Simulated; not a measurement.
System: Li$_{3}$TaO$_{4}$.

Input file:

```
crystal:
  lattice:
    - [-2.0422644255, 2.0422644255, 4.2529593121]
    - [2.0422644255, -2.0422644255, 4.2529593121]
    - [2.0422644255, 2.0422644255, -4.2529593121]
  atoms:
    - { symbol: Li, position: [0.5, 0.5, 0.0] }
    - { symbol: Li, position: [0.25, 0.75, 0.5] }
    - { symbol: Li, position: [0.75, 0.25, 0.5] }
    - { symbol: Ta, position: [0.0, 0.0, 0.0] }
    - { symbol: O, position: [0.0, 0.5, 0.5] }
    - { symbol: O, position: [0.7742593297, 0.7742593297, 0.0] }
    - { symbol: O, position: [0.5, 0.0, 0.5] }
    - { symbol: O, position: [0.2257406703, 0.2257406703, 0.0] }
basis:
  ecutwfc: 420
kpoints:
  mp_grid: { grid: [10, 10, 10] }
hamiltonian:
  xc: pbesol
scf:
  occupations: { method: gaussian, width: 0.05 }
output:
  forces: true
  stress: true
  eigenvalues: true
  write_density: true
  write_potential: true
  elf: true
  volumetric_format: npy
```

Launched as:

```sh
dft run input.yaml --threads 2 --pin off --max-ram 5120MiB --backend cpu --events-out ev --progress --plain --runs-dir out
```

Below, planes, directions and counts refer to the conventional cell (a = 4.08 Å, b = 4.08 Å, c = 8.51 Å, α = 90.00°, β = 90.00°, γ = 90.00°).

Space group I4/mmm; a cell that goes back to a database of computed crystals (as listed there, or changed since), not necessarily the ambient phase.

Computed with DFT PBEsol, scalar-relativistic, plane waves, PAW.

What can the converged valence pseudo-density and electron localisation function tell about the bonding?

Ta–O (1.92 Å): the density is about 1.1 e/Å³ at the midpoint; the ELF peaks at about 0.80 in the valence shell of O, 0.6 Å from its nucleus, and drops to about 0.25 between the two atoms; no localised pair shows between them.
Li–O (2.04 Å): ρ is about 0.3 e/Å³ halfway; the ELF peaks at about 0.80 in the valence shell of O, 0.6 Å from its nucleus, and falls to about 0.05 next to Li (an ionic contact with no shared pair).
Ta–O (2.04 Å): the density is about 0.76 e/Å³ at the midpoint; the ELF peaks at about 0.80 in the valence shell of O, 0.6 Å from its nucleus, and drops to about 0.20 between the two atoms: no shared electron pair shows on this line.
Li–O (2.13 Å): ρ is about 0.25 e/Å³ halfway; the ELF peaks at about 0.85 in the valence shell of O, 0.6 Å from its nucleus, and falls to about 0 next to Li: an ionic contact with no shared pair.

Metal or insulator at this level of theory?

It is gapped, with a Kohn–Sham gap of 1.6 eV on the k-point mesh (the band edges may lie off the mesh, which would make the gap smaller).

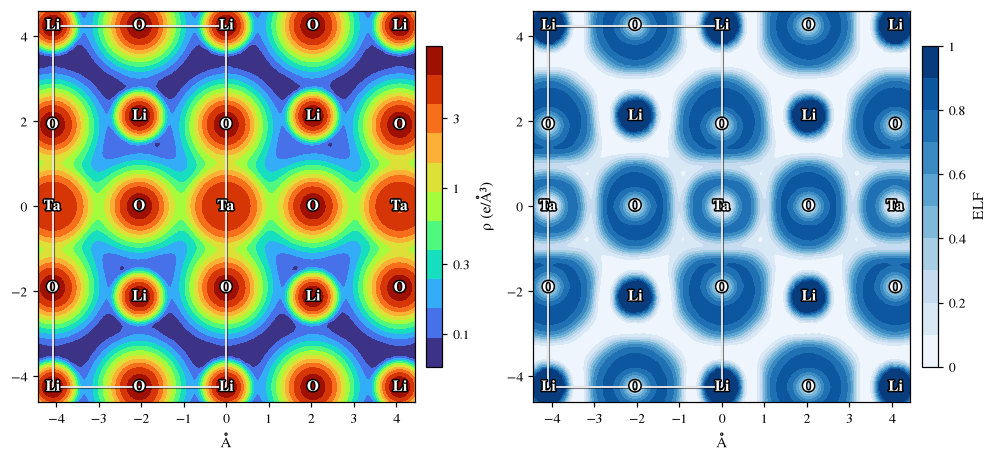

Computed valence pseudo-density and electron localisation function on the (010) plane of the conventional cell, in this order. 

The density is the valence pseudo-density of a PAW calculation; it isn't the true density close to the nuclei.

Cost: a run of the PBEsol single point behind this (8 atoms in its input) took 8 s of wall time on 2 threads of Arm Neoverse V2, with a peak memory of 0.47 GiB. The host was shared, and the program was a development build.
